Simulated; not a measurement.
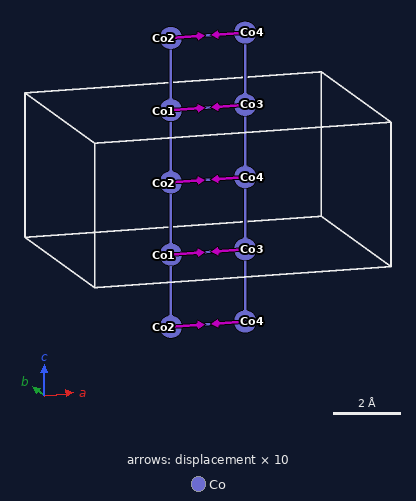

A relaxation of a wire of composition Co. The starting structure is drawn; purple arrows show the displacements (the part carried along by the change of the cell is left out), magnified 10 times.

The picture is a ball-and-stick view of the cell of the calculation, with the vacuum cut short, seen slightly off an axis.

Case: ladder chain of atoms.

These are results of DFT PBE, scalar-relativistic, plane waves, PAW, not measurements.

Input
```yaml
crystal:
  lattice:
    - [11.3, 0.0, 0.0]
    - [0.0, 9.3, 0.0]
    - [0.0, 0.0, 4.4595439202]
  atoms:
    - { symbol: Co, position: [0.3964044001, 0.5, 0.0], spin: 1.84 }
    - { symbol: Co, position: [0.3964044001, 0.5, 0.5], spin: 1.84 }
    - { symbol: Co, position: [0.6035955999, 0.5, 0.0], spin: 1.84 }
    - { symbol: Co, position: [0.6035955999, 0.5, 0.5], spin: 1.84 }
basis:
  ecutwfc: 420
kpoints:
  mp_grid: { grid: [1, 1, 15] }
hamiltonian:
  xc: pbe
scf:
  occupations: { method: gaussian, width: 0.05 }
output:
  forces: true
  stress: true
  eigenvalues: true
  populations: true
  write_density: true
  write_potential: true
  elf: true
  volumetric_format: npy
magnetization:
  spin_polarized: true
relax:
  adjacent_minimum: "off"
  f_tol: 0.01
  max_steps: 45
  cell: { fix: [a, b, alpha, beta, gamma], stress_tol: 0.03 }
```

Run as
```bash
dft run input.yaml --threads 2 --pin off --max-ram 5120MiB --backend cpu --events-out ev --progress --plain --runs-dir out
```

What happened in the run?

Answer. The largest moves relative to the structure's centre, 0.11 Å, are those of Co1, Co2, Co3 and Co4. Along the periodic axis the drawn cell goes c 4.460 → 4.533 Å (+1.6 %). Among the contacts that change: Co1–Co3 2.341 → 2.116 Å, Co1–Co2 2.230 → 2.266 Å. The energy falls by 0.330 eV per cell of the calculation in 4 accepted moves (5 points after the start). The largest force component goes from 1.2 to 0.0024 eV/Å. The SCF was repeated once at an unchanged geometry on a basis and grid sized afresh for the cell, which shifted the energy by 0.9 meV per cell of the calculation at most.

Limits of the set-up: the k-point mesh may be coarse for a cell with partly filled bands.

Time and hardware: a run of the PBE cell relaxation behind this (4 atoms in its input) took 1.7 min on 2 threads of Arm Neoverse V2, with a peak memory of 0.92 GiB. The host was shared with other jobs. The program was a development build.
